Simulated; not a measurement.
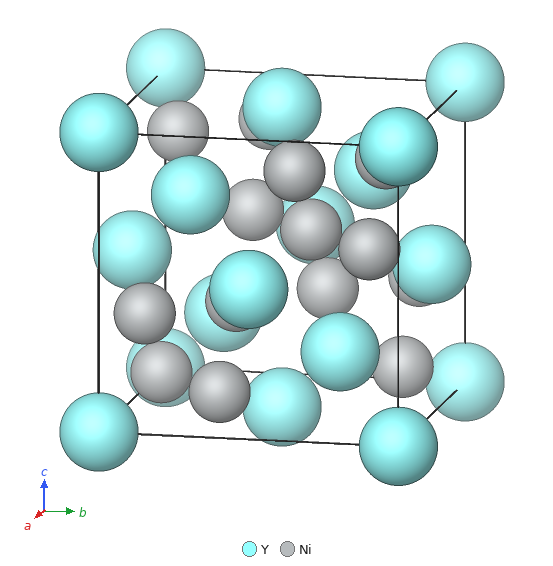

An orthographic spheres-only view of the structure, slightly off an axis. Lines trace the edges of the conventional unit cell.

Size of the cell: a = 7.120 Å, b = 7.120 Å, c = 7.120 Å, α = 90.00°, β = 90.00°, γ = 90.00°.

The composition is YNi2.

> What kind of lattice is this?

Face-centred cubic.

> What is the Hermann-Mauguin symbol of the space group?

Fd-3m (No. 227), with Y on 8a and Ni on 16d.

> Which prototype does it follow?

Cubic Laves phase (C15, MgCu₂ type).

The model was built from a structure as deposited in the Crystallography Open Database. Earlier steps of the study may have refined or changed the cell and positions. It was the input of a calculation with the program.

At this level of theory the cell isn't at rest (compressed, at 6 GPa), so its distances can differ from those at equilibrium, the more so the softer the solid.

The run behind this (6 atoms in its input) needed 9.5 s (wall time) on 2 threads (processor not recorded). The program was a development build.
